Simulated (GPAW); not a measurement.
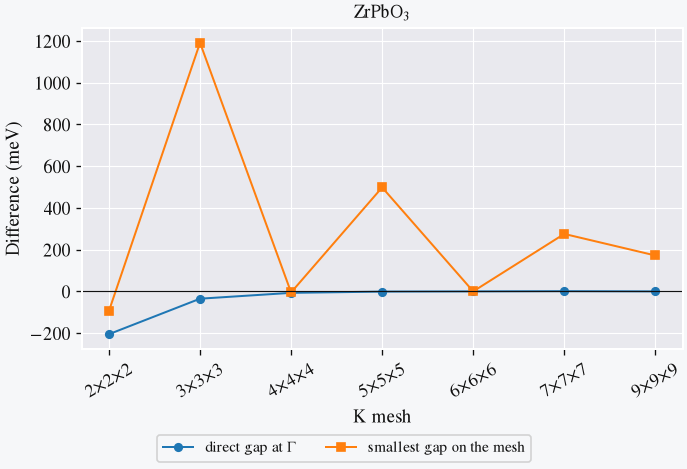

Gaps of cubic perovskite-type ZrPbO3, space group Pm-3m, 5 atoms in the cell (cubic a = 4.209 Å) as the k mesh is raised, all else fixed. The plot shows differences from the last run, and for the smallest gap from the finest mesh that holds both band edges. Method: PBE, GPAW PAW data sets (gpaw-data 1.2.1), no spin polarisation, no spin-orbit coupling, 800 eV cutoff, Fermi-Dirac smearing of 0.05 eV (GPAW 26.7.0).

Question: How well are these gaps converged with the k mesh?

Answer: The direct gap at Γ starts −205 meV from the last run and stays within 10 meV of it from 4×4×4 on. The smallest gap needs the band edges (M and X) on the mesh. The meshes that have them give 2.178 eV (2×2×2), 2.266 eV (4×4×4) and 2.271 eV (6×6×6), the last being the best value; the others give 3.463 eV (3×3×3), 2.770 eV (5×5×5), 2.547 eV (7×7×7) and 2.443 eV (9×9×9).

```csv
k mesh,direct gap at Γ (eV),smallest gap on the mesh (eV)
2×2×2,3.876,2.178
3×3×3,4.046,3.463
4×4×4,4.074,2.266
5×5×5,4.080,2.770
6×6×6,4.081,2.271
7×7×7,4.082,2.547
9×9×9,4.081,2.443
```

Spin-orbit coupling is left out, which matters for Pb. ZrPbO3 is cubic only at high temperature; at room temperature it is distorted.

Cost: 6 timed runs behind this took 11 to 73 s of wall time each (median 33 s), on one thread of Arm Neoverse V2. The hosts were shared with other jobs.
